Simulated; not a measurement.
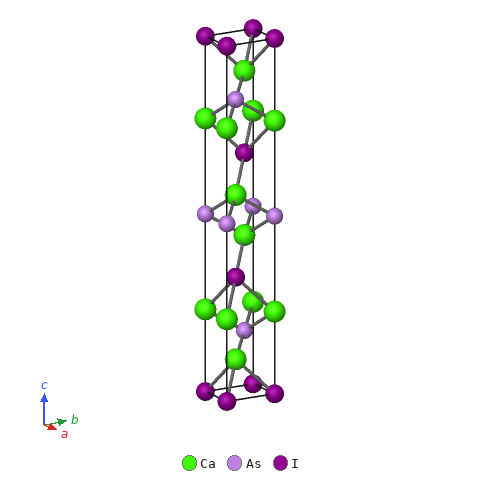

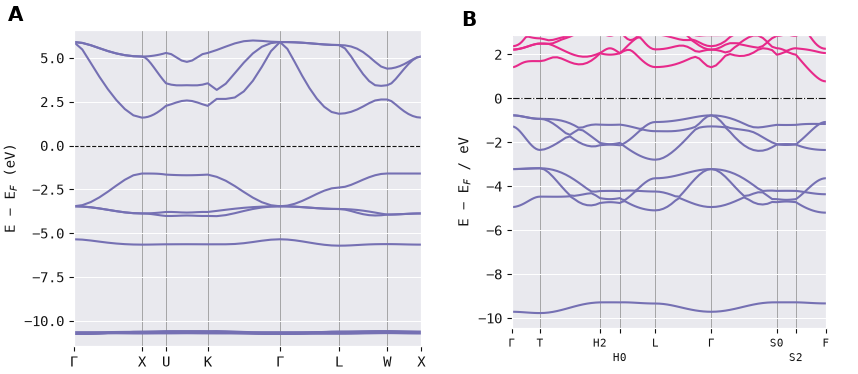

The first picture shows a structure, the second two computed band structures of different materials (energies from the Fermi level, put mid-gap where there is a gap). The structure was calculated with DFT, PBE, PAW with the program's default frozen-core files, scalar-relativistic, no spin polarisation.

> Which plot belongs to the structure shown?

B. The structure is Ca2AsI, space group R-3m (No. 166), 4 atoms in the cell, and the calculation gives a gap of 1.5 eV. The other plot: A is TlF, space group F-43m (No. 216), 2 atoms in the cell (PBE, gap 3.2 eV).

Timing: of two timed runs behind this (inputs of 2 to 4 atoms), the shorter needed 18 s of wall time and the longer 52 s, on one thread (processor not recorded). The program was a development build.
